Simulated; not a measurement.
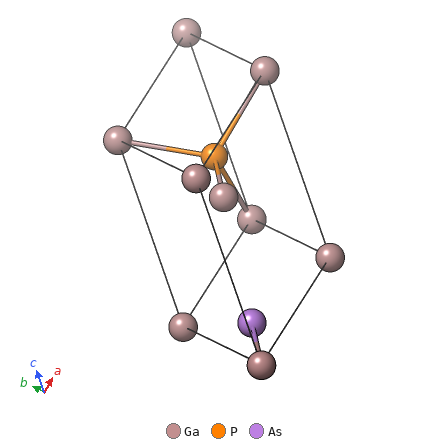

System: Ga₂AsP, space group R3m (No. 160). The picture shows the cell.

Starting cell:
```
CELL_PARAMETERS angstrom
1.96108 1.13223 6.40863
-1.96108 1.13223 6.40863
0.00000 -2.26446 6.40863
ATOMIC_POSITIONS crystal
Ga 0.99750 0.99750 0.99750
Ga 0.50258 0.50258 0.50258
P 0.62511 0.62511 0.62511
As 0.12481 0.12481 0.12481
```

Method: biaxial strain in the xy plane and strain along z of a crystal, fractional coordinates fixed, by plane-wave density functional theory with PAW datasets, free energies less that of the undisturbed cell. Level: PBEsol, no spin polarisation.

wave cutoff 420 eV; k mesh 12×12×12; occupations Gaussian; smearing width 0.05 eV; k shift (0, 0, 0) (mesh steps); start relaxed.

Predict the map of the energy change over strain zz and strain xx = yy. The grid: strain zz −0.03, −0.015, 0, 0.015, 0.03 ; strain xx = yy −0.03, −0.015, 0, 0.015, 0.03.

At the origin the energy is lower than all eight neighbouring grid points, so a minimum lies at or close to the given structure. The energy change is least, 0.00 meV/atom, at strain zz of 0 and strain xx = yy of 0, and largest, 46.18 meV/atom, at strain zz of −0.03 and strain xx = yy of −0.03. Near the origin the softest direction lies along strain zz, turned by about 10° so that strain xx = yy takes the opposite sign; the curvature across the valley is 2.4 times that along it.

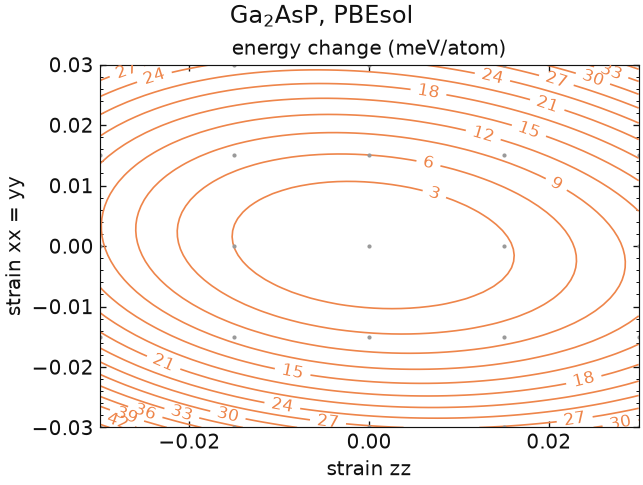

Cost: 25 of the runs behind this (PBEsol single point; inputs of 4 atoms) took 8.4 to 54 s of wall time each (median 11 s), on 1 to 2 threads of Intel Xeon 6975P-C (Granite Rapids) or Intel Xeon Platinum 8259CL (Skylake/Cascade Lake). Launch command of the longest: `dft run input.yaml --threads 1 --pin off --max-ram 2560MiB --backend cpu --events-out ev --progress --plain --runs-dir out`. The hosts were shared with other jobs. The program was a development build.
